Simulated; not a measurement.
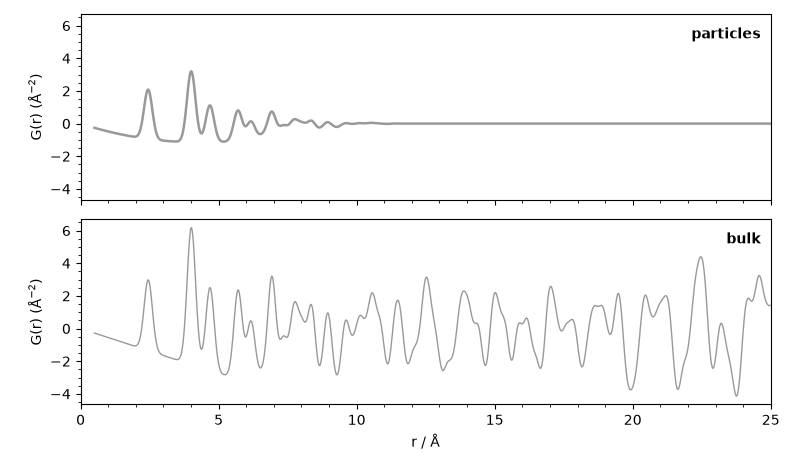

The curve is a calculated X-ray PDF: distances of the static structure, each pair weighted by the product of the atomic numbers (X-ray weights at Q = 0), broadened by Gaussians with σ = 0.15 Å, for spherical particles of Ge with the bulk structure: the bulk G(r) is multiplied by the envelope of a sphere of diameter D, 1 − 3r/2D + r³/2D³, with no surface relaxation. The number density is 0.0438 atoms per Å³. It is based on coordinates from a relaxation with DFT r2SCAN, scalar-relativistic, plane waves, PAW.

Q: Estimate the particle diameter.

A: About 12 Å (1.2 nm): the signal is half of the bulk amplitude at r ≈ 4.2 Å and vanishes at r = D, fading from view somewhat earlier.

Q: Roughly how many atoms does one particle hold?

A: About 40 (number density 0.0438 Å⁻³ times πD³/6).

Cost: the r2SCAN cell relaxation behind this (4 atoms in its input) took 50 s (wall time) on one thread (processor not recorded). The program was a development build.
